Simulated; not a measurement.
## Electronic structure of La₂O₃ in real space

Input file:

```
crystal:
  lattice:
    - [6.4330654934, 0.0, 0.0]
    - [-3.2165327467, 5.5711981415, 0.0]
    - [0.0, 0.0, 3.2972974434]
  atoms:
    - { symbol: La, position: [0.3333333333, 0.6666666667, 0.4996508511] }
    - { symbol: La, position: [0.6666666667, 0.3333333333, 0.5003491489] }
    - { symbol: O, position: [0.5, 0.5, 0.0] }
    - { symbol: O, position: [0.5, 0.0, 0.0] }
    - { symbol: O, position: [0.0, 0.5, 0.0] }
basis:
  ecutwfc: 420
  ecutrho_ratio: 4
kpoints:
  mp_grid: { grid: [4, 4, 6] }
hamiltonian:
  xc: hse06
scf:
  occupations: { method: gaussian, width: 0.05 }
output:
  forces: true
  stress: true
  eigenvalues: true
  write_density: true
  write_potential: true
  elf: true
  volumetric_format: npy
relax:
  f_tol: 0.01
  max_steps: 40
  cell: { stress_tol: 0.1, fix: [volume] }
```

Launched as:

```sh
dft run input.yaml --threads 4 --pin off --max-ram 8192MiB --backend cpu --events-out ev --progress --plain --runs-dir out
```

Below, planes, directions and counts refer to the conventional cell (a = 6.44 Å, b = 6.44 Å, c = 3.29 Å, α = 90.00°, β = 90.00°, γ = 120.00°).

The fields are those of the relaxed geometry.

Space group P6/mmm (the symbol depends on the tolerance); started from the La2O3 prototype; changed on purpose from its base cell (volume × 1.040); computed pressure about −3 GPa in this cell.

Method: DFT HSE06, scalar-relativistic, plane waves, PAW.

The density is the valence pseudo-density of a PAW calculation; it isn't the true density close to the nuclei.

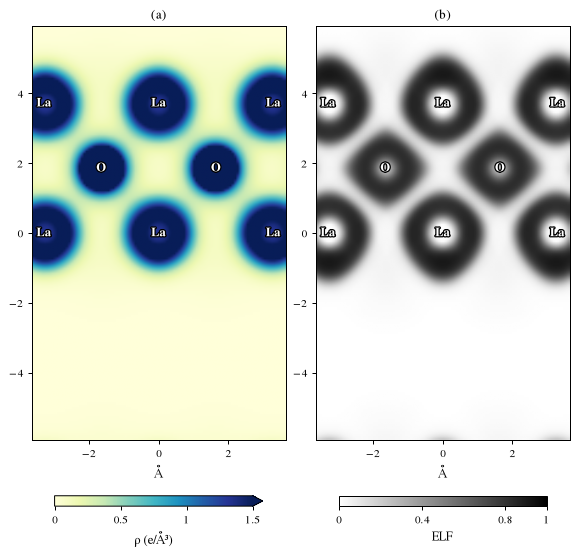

Figure 1. (a) valence electron density; (b) ELF on the (110) plane of the conventional cell.

**What do the fields say about this system?**

- The section cuts through La and O sites.
- La–O (2.48 Å): ρ is about 0.4 e/Å³ halfway; the ELF is about 0.20 at the midpoint: a closed-shell, largely ionic contact.
- The density dies away to nearly zero in the voids.
- The features right at La lie inside the PAW spheres, where the map follows smoothed inner orbitals and isn't to be read closely.

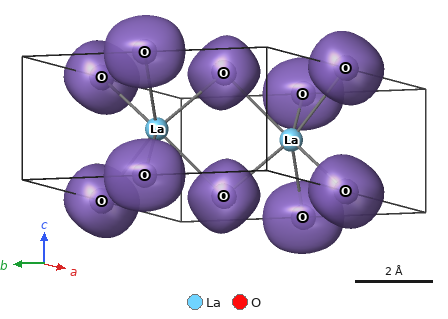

Figure 2. Isosurface of the ELF at 0.65 (purple), seen at an oblique angle. Core shells and regions of very low density are left out. Sticks mark near contacts.

**Where are the electrons localised?**

The ELF exceeds this value in three regions wrapped around O (the valence shell of each), counted in one cell of 5 atoms. Any copies at cell faces, edges or corners count once.

**Does the calculation make it a metal, or give it a gap?**

It is gapped, with a Kohn–Sham gap of 2.9 eV on the k-point mesh, an upper bound to the gap of this method.

The HSE06 fixed-volume relaxation behind this (5 atoms in its input) took 75 s on 4 threads of AMD EPYC 9R45 (Zen 5), with a peak memory of 2.5 GiB. The host was shared, and the program was a development build.
